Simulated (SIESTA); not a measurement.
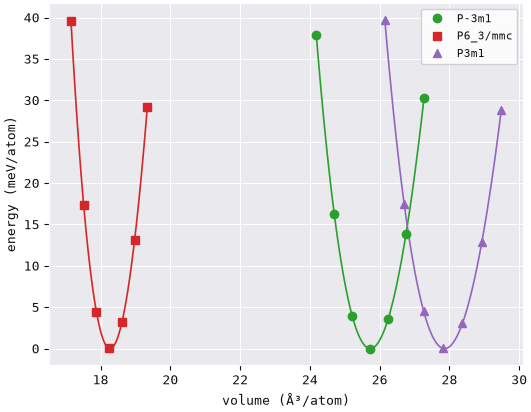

Energy against volume, with one curve for each structure, for WS₂. Each energy curve has its own zero, so the curves don't rank the structures.

Settings that differ: P-3m1: k mesh 8×8×1; P6_3/mmc: k mesh 10×10×3; P3m1: k mesh 8×8×1.

The fitted equilibrium volumes, smallest first, are P6_3/mmc 18.269, P-3m1 25.730, P3m1 27.860 Å³/atom. The fitted bulk moduli, smallest first, are P3m1 107.9, P-3m1 116.8, P6_3/mmc 165.4 GPa.

How it was computed, with SIESTA 5.4.2: DFT in numerical atomic orbitals with pseudopotentials, no spin polarisation; energies at scaled volumes of the given cell, shape and fractions fixed, counted from the fit's minimum, third-order Birch-Murnaghan fit. Level: PBEsol.

- occupations: Fermi–Dirac
- smearing width: 0.05 eV
- potentials: PseudoDojo 0.4 standard, converted to PSML, two zetas on semicore shells

Caveats: mulliken charges mean little with such far-reaching orbitals; short basis over semicore shells; the atomic fractions, and in a volume scan the shape, are frozen while scaling, which makes layered, chain and framework solids too stiff.

Timing: 3 timed runs behind this (PBEsol equation of state; inputs of 6 to 12 atoms) took 15 to 49 min of wall time each, on one thread of Intel Xeon Platinum 8259CL (Skylake/Cascade Lake) or Intel Xeon at 2.5 GHz (Skylake/Cascade Lake). The hosts were shared with other jobs.
